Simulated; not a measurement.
System: LaC₂, space group I4/mmm (No. 139).

Starting cell:
```cif
data_structure
_symmetry_space_group_name_H-M 'P 1'
_symmetry_Int_Tables_number 1
_cell_length_a 4.3053
_cell_length_b 4.3053
_cell_length_c 4.3053
_cell_angle_alpha 125.629
_cell_angle_beta 125.629
_cell_angle_gamma 80.499
_cell_volume 50.86
loop_
_atom_site_label
_atom_site_type_symbol
_atom_site_fract_x
_atom_site_fract_y
_atom_site_fract_z
_atom_site_occupancy
La1 La 0.00000 0.00000 0.00000 1
C1 C 0.59700 0.59700 0.00000 1
C2 C 0.40300 0.40300 0.00000 1
```

Calculation: plane-wave DFT, no spin polarisation; energies at scaled volumes of the given cell, shape and fractions fixed, counted from the fit's minimum, third-order Birch-Murnaghan fit. Level: PBEsol.

| setting | value |
| --- | --- |
| k mesh | 10×10×10 |
| occupations | Fermi–Dirac |
| smearing width | 0.05 eV |
| potentials | built-in PAW |
| wave cutoff | 420 eV |
| density cutoff | 1680 eV |

Predict the energy and pressure against volume. The volume takes the values 15.93, 16.27, 16.61, 16.95, 17.29, 17.63, 17.97 Å³/atom.

A third-order Birch–Murnaghan fit gives V0 = 16.80 Å³/atom, B0 = 127 GPa and B′ = 4.1. The energy is 19.38 meV/atom at volume 15.93 Å³/atom and 28.64 meV/atom at 17.97 Å³/atom; the lowest computed point is at volume 16.95 Å³/atom (0.52 meV/atom), and no other minimum shows. The pressure falls from 7.49 GPa at volume 15.93 Å³/atom to −7.43 GPa at 17.97 Å³/atom, and changes sign near 16.81 Å³/atom.

```
volume (Å³/atom)  energy (meV/atom)  pressure (GPa)
           15.93              19.38            7.49
           16.27               6.95            4.33
           16.61               0.85            1.47
           16.95               0.52           -1.11
           17.29               5.36           -3.43
           17.63              14.89           -5.53
           17.97              28.64           -7.43
```

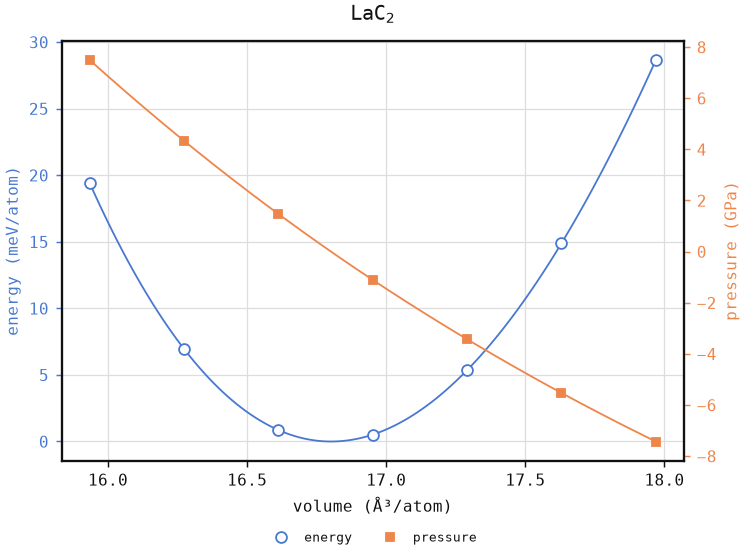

Limits of the calculation: the atomic fractions, and in a volume scan the shape, are frozen while scaling, which makes layered, chain and framework solids too stiff.

Cost: the PBEsol equation of state behind this (3 atoms in its input) took 16 s of wall time on 2 threads of Arm Neoverse V2. The host was shared with other jobs. The program was a development build.
